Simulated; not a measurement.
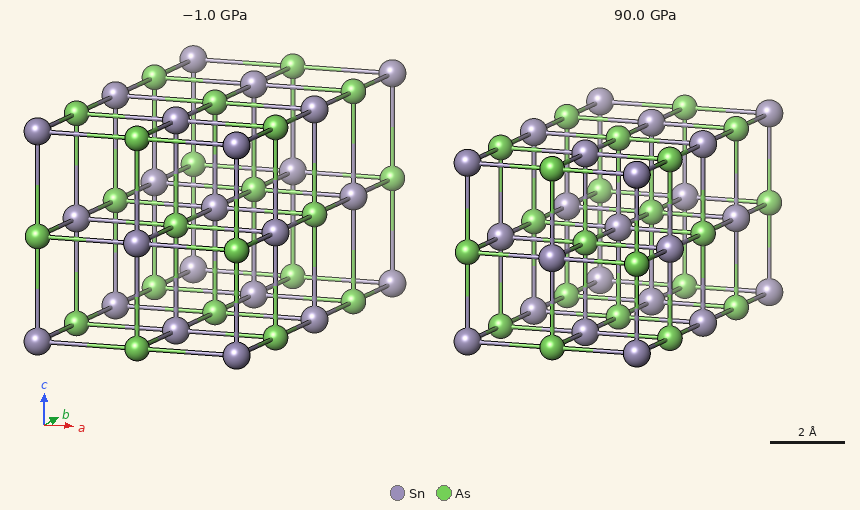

A crystal of SnAs (set up in Fm-3m), relaxed (cell and atoms) at several target pressures. The picture shows the first and the last member. Style: ball-and-stick. Shown: the conventional cell (4 times the calculation's cell), repeated 1 × 2 × 1 with one cell outlined, slightly off an axis. Lengths and directions refer to the drawn axes.

Computed with an electronic-structure code: DFT PBE, scalar-relativistic, plane waves, PAW. Set-up: plane-wave cutoff 420 eV; k-point mesh 12 × 12 × 12 at −1.0 to 12.0, 14 × 14 × 14 at 25.0 to 90.0 GPa; occupations gaussian; smearing width 0.1 eV; no spin polarisation; cell and atoms relaxed; force threshold 0.008 eV/Å.

```json
{"pressure (GPa)": "−1.0", "volume (Å³/atom)": "24.845", "a (Å)": "5.836"}
{"pressure (GPa)": "0.0", "volume (Å³/atom)": "24.420", "a (Å)": "5.802"}
{"pressure (GPa)": "1.0", "volume (Å³/atom)": "24.068", "a (Å)": "5.774"}
{"pressure (GPa)": "4.0", "volume (Å³/atom)": "?", "a (Å)": "?"}
{"pressure (GPa)": "12.0", "volume (Å³/atom)": "21.315", "a (Å)": "5.545"}
{"pressure (GPa)": "25.0", "volume (Å³/atom)": "19.441", "a (Å)": "5.378"}
{"pressure (GPa)": "50.0", "volume (Å³/atom)": "17.265", "a (Å)": "5.169"}
{"pressure (GPa)": "90.0", "volume (Å³/atom)": "15.281", "a (Å)": "4.963"}
```

Estimate the missing row from the others, and compare with the calculation.

Murnaghan's form V = V₀(1 + B′P/B₀)^(−1/B′), with V₀ = 24.420 Å³ from the row at zero pressure, fits the other rows with B₀ = 67.5 GPa and B′ = 3.91 (largest miss 0.049 Å³). At 4.0 GPa it gives 24.420 × (1 + 3.91 × 4.0/67.5)^(−1/3.91) = 23.153 Å³ per atom. The calculation gives 23.121 Å³/atom (a = 5.698 Å). The estimate is 0.032 Å³/atom too high. From the first member to the last: As–Sn 2.918 → 2.482 Å.

The whole series:

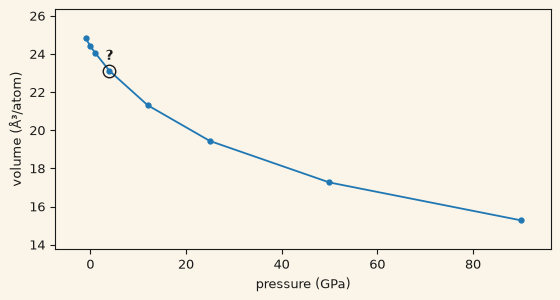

Time and hardware: 8 of the runs behind this (inputs of 2 atoms) took 10 to 17 s of wall time each (median 13 s), on 1 to 2 threads of Intel Xeon Platinum 8375C (Ice Lake), where recorded. Of these: PBE cell relaxation, 14 s on 2 threads. Some hosts were shared, so the times are rough. The program was a development build.
